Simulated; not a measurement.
```
C
1.0
    -4.93303   -4.27213    0.00000
     1.23326   -6.40820    0.00000
    -1.23326   -3.56011    8.57567
C
29
Direct
  0.90199 0.88302 0.77305
  0.03930 0.45327 0.77383
  0.61669 0.73437 0.77914
  0.75762 0.30967 0.77602
  0.34270 0.61118 0.74379
  0.47829 0.16087 0.77009
  0.18609 0.02446 0.77491
  0.57414 0.54669 0.77356
  0.71192 0.11731 0.77314
  0.29061 0.40834 0.74432
  0.42660 0.97462 0.77496
  0.99306 0.26188 0.77930
  0.13780 0.84155 0.76967
  0.85429 0.68871 0.77605
  0.86670 0.16181 0.22466
  0.00976 0.73321 0.22451
  0.58119 0.01896 0.22417
  0.72405 0.59068 0.22392
  0.29573 0.87626 0.22384
  0.43830 0.44757 0.22443
  0.15254 0.30467 0.22449
  0.53383 0.82882 0.22343
  0.67631 0.40002 0.22441
  0.24792 0.68566 0.22431
  0.39064 0.25708 0.22452
  0.96201 0.54286 0.22436
  0.10505 0.11415 0.22432
  0.81912 0.97129 0.22465
  0.36844 0.56013 0.58972
```

Computed with an electronic-structure code, DFT PBE, scalar-relativistic, plane waves, PAW.

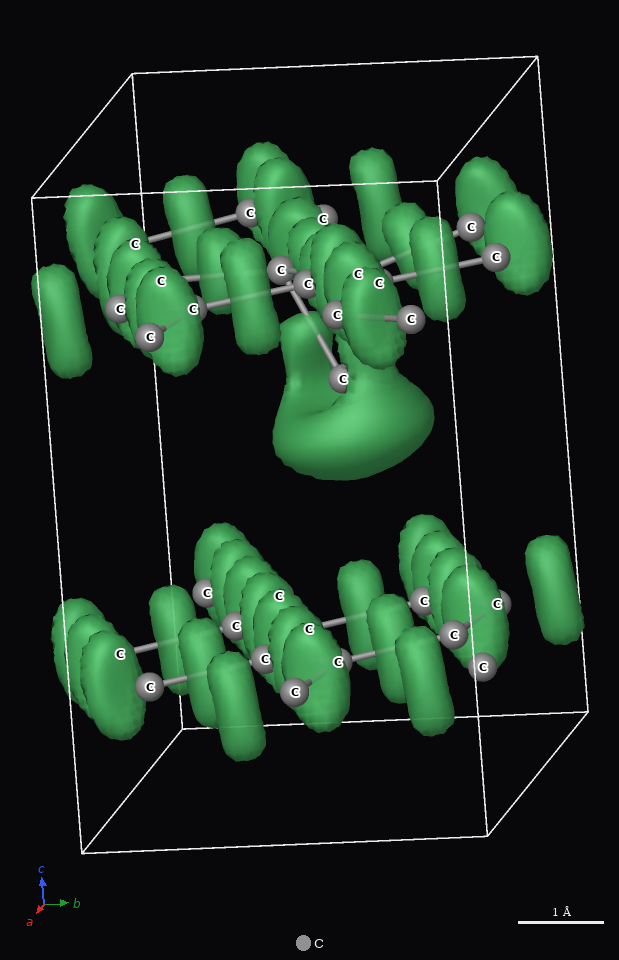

C (cell with a defect). Isosurface of the electron localisation function at 0.8 (green), seen slightly off an axis. Core shells and regions of very low density are left out. Sticks mark near contacts.

### Where are the electrons localised?

At this value the surface marks out 42 regions between bonded C–C atoms and one region on C in which the atom's valence shell and bonds are merged, counted in one cell of 29 atoms. Any copies at cell faces, edges or corners count once. Profiles from the grid: C–C (1.40 Å): the ELF peaks at about 0.95 between the atoms. C–C (1.44 Å): the ELF peaks at about 0.95 between the atoms.

### Metal or insulator at this level of theory?

It has no gap at the Fermi level in this calculation.

Time and hardware: the PBE relaxation behind this (29 atoms in its input) needed 10 min of wall time on 4 threads of virtual AMD Turin (Zen 5), with a peak memory of 1.6 GiB. The command was `dft run input.yaml --threads 4 --pin off --max-ram 10240MiB --backend cpu --events-out ev --progress --plain --runs-dir out`. The host was shared, and the program was a development build.
